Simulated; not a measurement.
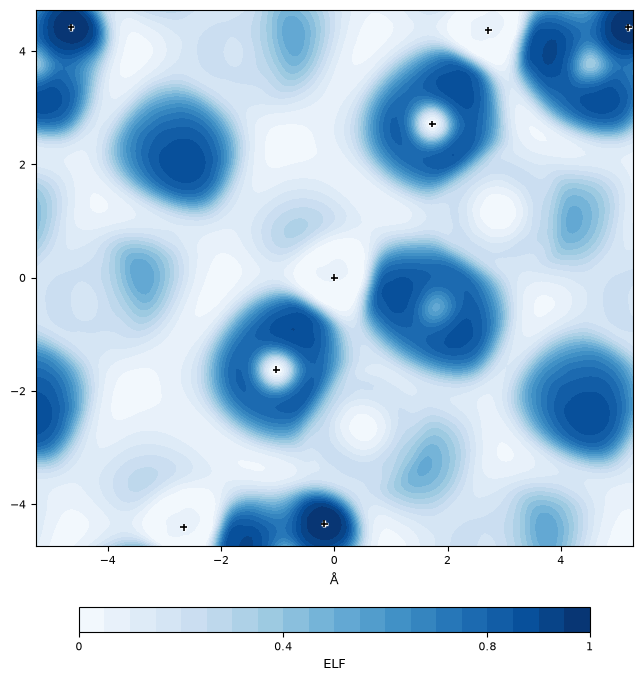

The electron localisation function on a plane through atoms (crosses mark nuclei in the plane).

The calculation used DFT PBE, scalar-relativistic, plane waves, PAW.

Candidates:
A. Al₄Ga₄HN₈ (cell charge +1, with a compensating background) (cell with a defect), a = 6.04 Å, b = 6.04 Å, c = 6.34 Å, α = 105.22°, β = 105.22°, γ = 116.66°. 
B. BP, a = 4.55 Å, b = 4.55 Å, c = 4.55 Å, α = 90.00°, β = 90.00°, γ = 90.00°. Space group F-43m; a structure from a database of computed crystals, not necessarily the ambient phase.
C. Mo₁₂PH₃ (slab), a = 5.47 Å, b = 5.47 Å, c = 23.25 Å, α = 90.00°, β = 90.00°, γ = 109.47°. Computed without spin polarisation.

### Which candidate gave the map?

Candidate A: Al₄Ga₄HN₈ on the (111) plane of the calculation cell, which holds Al, N and H. Al–N (1.92 Å): the ELF peaks at about 0.90 between the atoms (a shared but strongly polarised pair).

Wall times: PBE cell relaxation (2 atoms), 1.9 s on 4 threads of Intel Xeon 6975P-C (Granite Rapids); PBE relaxation (2 runs, 16 to 17 atoms), 60 s to 7 min each on 4 threads of Arm Neoverse V1. The times give a sense of scale, and aren't a controlled comparison. The hosts were shared, and the program was a development build.
